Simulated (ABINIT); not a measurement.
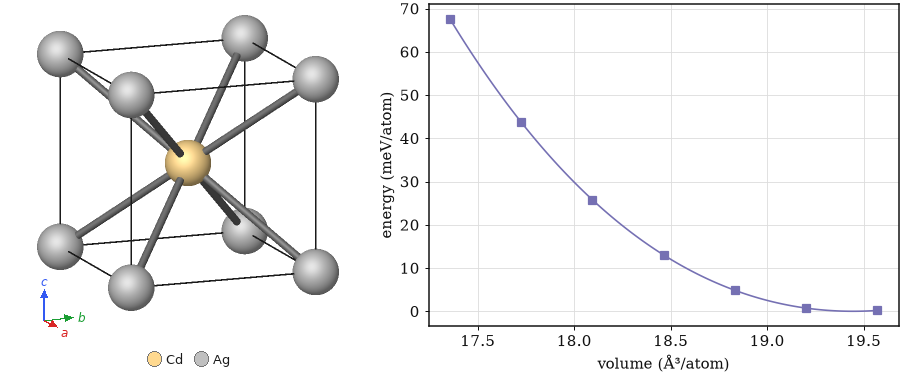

The picture above shows the energy against volume for CdAg, space group Pm-3m (No. 221). The conventional cell is drawn beside the plot.

The given structure:
```cif
data_structure
_symmetry_space_group_name_H-M 'P 1'
_symmetry_Int_Tables_number 1
_cell_length_a 3.3300
_cell_length_b 3.3300
_cell_length_c 3.3300
_cell_angle_alpha 90.000
_cell_angle_beta 90.000
_cell_angle_gamma 90.000
_cell_volume 36.93
loop_
_atom_site_label
_atom_site_type_symbol
_atom_site_fract_x
_atom_site_fract_y
_atom_site_fract_z
_atom_site_occupancy
Cd1 Cd 0.50000 0.50000 0.50000 1
Ag1 Ag 0.00000 0.00000 0.00000 1
```

Calculation (ABINIT 10.8.3): plane-wave DFT, no spin polarisation; energies at scaled volumes of the given cell, shape and fractions fixed, counted from the fit's minimum, third-order Birch-Murnaghan fit. Level: PBE.

```csv
setting,value
k mesh,8×8×8
occupations,Fermi–Dirac
smearing width,0.05 eV
potentials,JTH PAW PBE v2.0
wave cutoff,598.7 eV
program settings,ecut fine grid 1197.3 eV
```

This calculation gives: equilibrium volume 19.45 Å³/atom and bulk modulus 75.1 GPa.

Now Cd is replaced by La on all its sites, which gives LaAg in the same structure. The second calculation uses wave cutoff 544.2277 eV and k mesh 7×7×7. How do these quantities change?

The equilibrium volume rises from 19.45 to 28.17 Å³/atom (+45 %) and the bulk modulus falls from 75.1 to 50.1 GPa (−33 %).

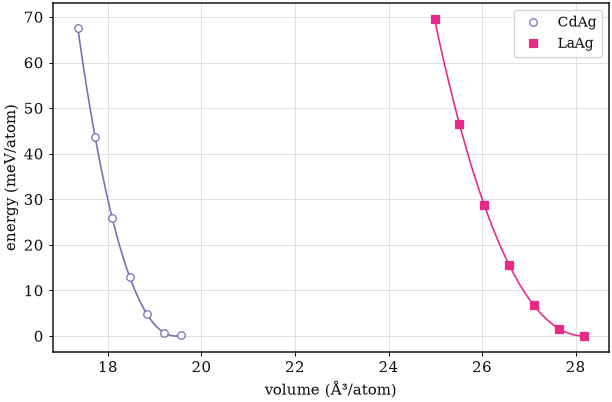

The two results together.

For CdAg, limits of the calculation: pressures at fixed basis lie under the slope of the energies.

For LaAg, limits of the calculation: the fit and the printed pressures may not fully agree, or the minimum may lie near the end of the range; pressures at fixed basis lie under the slope of the energies.

V0 and the bulk modulus come from third-order Birch–Murnaghan fits.

Timing: of two timed runs behind this (PBE equation of state; inputs of 2 atoms), the shorter needed 99 s of wall time and the longer 2.3 min, on one thread of Arm Neoverse V1 or Arm Neoverse V2. Launch command: `abinit run.abi > log 2>&1`. The hosts were shared with other jobs.
